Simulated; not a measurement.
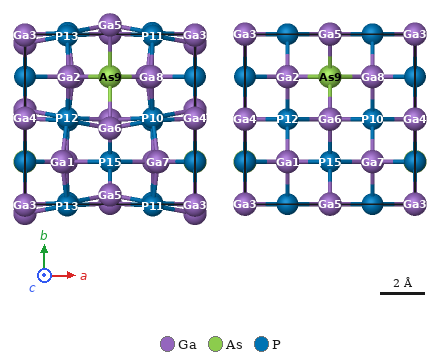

Two geometries of a defect cell of composition Ga8AsP6, drawn at one scale. One is the start of a relaxation, the other its converged end. Style: ball-and-stick. Shown: the conventional cell (2 times the calculation's cell) (origin shifted), along the c axis. Lengths and directions refer to the drawn axes.

Theory: DFT PBE, scalar-relativistic, plane waves, PAW. Settings: plane-wave cutoff 420 eV; k-point mesh 2 × 2 × 2; occupations gaussian; smearing width 0.02 eV; no spin polarisation; atoms relaxed in a fixed cell; force threshold 0.02 eV/Å; at most 60 steps.

### Which geometry has the lower energy?

The left one is the relaxed one. Case: As after trading places with the vacancy, charge +0, atoms relaxed. After 9 geometry steps the energy has fallen by 0.315 eV per cell of the calculation. Largest force component: 0.57 eV/Å at the start, 0.012 eV/Å at the end. The largest moves, 0.43 Å, are those of Ga atoms. Largest moves by element: Ga 0.43 Å, As 0.24 Å, P 0.07 Å. The cell stays as it was. Among the contacts that change: As–Ga 2.384 → 2.581 Å, Ga–P 2.384 → 2.471 Å, Ga–P 2.384 → 2.333 Å, As–Ga 2.384 → 2.420 Å. Bond angles that change, for instance: Ga–As–Ga 109.5° → 133.0°, Ga–P–Ga 109.5° → 92.5°, As–Ga–P 109.5° → 96.3°.

Limits of the set-up: the k-point mesh may be coarse for a cell with partly filled bands; the periodic images lie only 7.8 Å apart, so the values are limited by the cell's size.

A run of the PBE relaxation behind this (15 atoms in its input) took 36 s (wall time) on 4 threads of Arm Neoverse V1, with a peak memory of 1.1 GiB. Command: `dft run input.yaml --threads 4 --pin off --max-ram 8192MiB --backend cpu --events-out ev --progress --plain --runs-dir out`. The host was shared, so the time is rough. The program was a development build.
